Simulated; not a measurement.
# A point defect in GaAs: what the electrons do

Supercell: a = 9.55 Å, b = 9.55 Å, c = 13.67 Å, α = 109.40°, β = 109.40°, γ = 92.81°.

Method: DFT PBE, scalar-relativistic, plane waves, PAW.

Core electrons are frozen (PAW), so the maps are meaningful between the atoms, not at the nuclei.

### 1. The defect

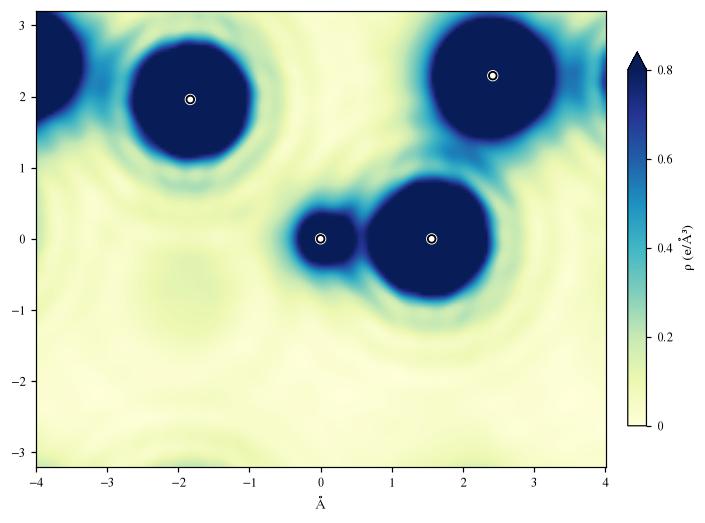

A point defect in GaAs, in a 48-site supercell (relaxed): valence pseudo-density, on a plane through the defect site (centre) and two of its neighbours; periodic copies of the defect may show near the edges. Circles mark nuclei.

Host space group P6_3mc; k mesh 2×2×2, Gaussian smearing of 0.05 eV; spin-polarised. The host cell comes from a database of computed structures, not from a measurement. The defect started at one place with small seeded moments; other sites and spin states weren't tried.

Which defect is it: interstitial Li, H on an arsenic site or interstitial H?

Answer. H on an arsenic site: the site holds an atom whose density differs from that of its host twins. Counted by group (filled d shells left out), the cell holds 4 valence electrons fewer than the perfect one, and no moment.

### 2. States near the Fermi level

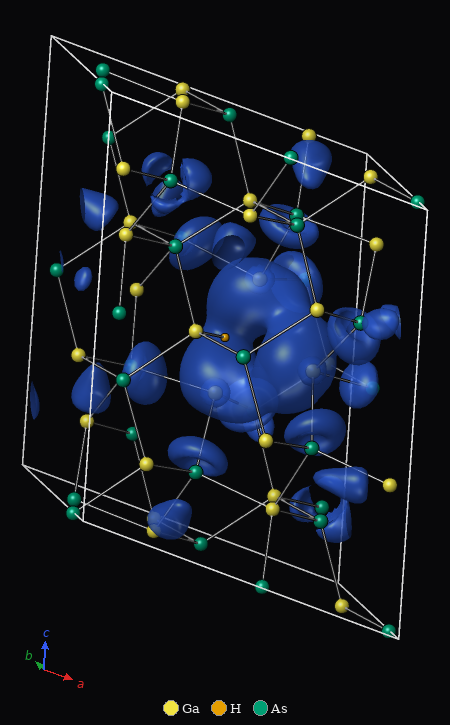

H on an arsenic site in GaAs (48-site supercell, relaxed). Density of the Kohn–Sham states between +0.09 and +0.70 eV from the Fermi level (set midway between the highest filled and lowest empty level), scaled to one electron: blue surface at 0.004 1/Å³, in the supercell (defect at the centre) seen slightly off an axis.

Is this a localised defect state, and where does it sit?

Answer. The summed density of these states is spread over much of the cell: under 10 % lies on the two atoms within 1.9 Å of the site, out of 48. The largest shares are on three Ga atoms 2.7 Å from the site (30 % together).
Shares are sums over atomic cells sized by the Bader volumes.
Semilocal functionals tend to spread such a state over equivalent atoms; it may sit on fewer of them in truth.
Projected on a minimal set of atomic orbitals, a measure other than the cells, its character is Ga 4p (30 %), As 4p (30 %) and Ga 4s (30 %).
The window holds 3.2 one-electron states a cell.
The perfect supercell's gap on this k mesh is 0.5 eV (semilocal functionals narrow gaps, and a coarse mesh can miss the band edges).

### 3. Changing the charge

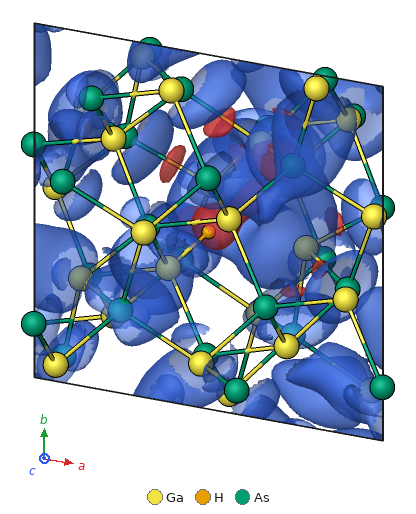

H on an arsenic site in GaAs (48-site supercell, charge −1 at the neutral defect's positions). Change of density from the neutral defect, for each electron added, positive where density is gained: blue surfaces at +0.002 and red ones at −0.002 1/Å³, in the supercell (defect at the centre) seen along the c axis (the regions close to the nuclei are left out). Cores are masked to 0.8 Å (Ga), 0.4 Å (H) and 0.8 Å (As).

Host space group P6_3mc; k mesh 2×2×2, Gaussian smearing of 0.05 eV; spin-polarised; the charge is compensated by a uniform background, with no correction for the cell's size. The H atom has relaxed 1.0 Å away from where it was put; distances are from its end position. The host cell comes from a database of computed structures, not from a measurement. The defect started at one place with small seeded moments; other sites and spin states weren't tried.

Does the defect hold the charge?

Answer. The map is the change of the whole density, so it holds the host's screening as well as the carrier: about 10 % of it stands above the even share that like atoms far from the site hold, and under 10 % lies on the two atoms within 1.9 Å of the site, out of 48.
- Shares are sums over atomic cells sized by the Bader volumes.
- Neither charge state keeps a moment in this calculation; in the one with an odd electron count both spins share partly filled bands, which isn't shown to be the ground state.
- The charged cell has no gap at its Fermi level and the moment changes by less than the charge: the charge is exchanged largely with partly filled bands or levels, so in this small cell it isn't a clean charge state of the defect, whatever the isolated defect does.

Run times: 5 timed runs behind this (inputs of 48 atoms) took 21 s to 11 min of wall time each (median 4.2 min), on 8 threads of Intel Xeon Platinum 8259CL (Skylake/Cascade Lake). Launch command: `dft run input.yaml --threads 8 --pin off --max-ram 16384MiB --backend cpu --events-out ev --progress --plain --runs-dir out`. The machines were shared, and the program was a development build.
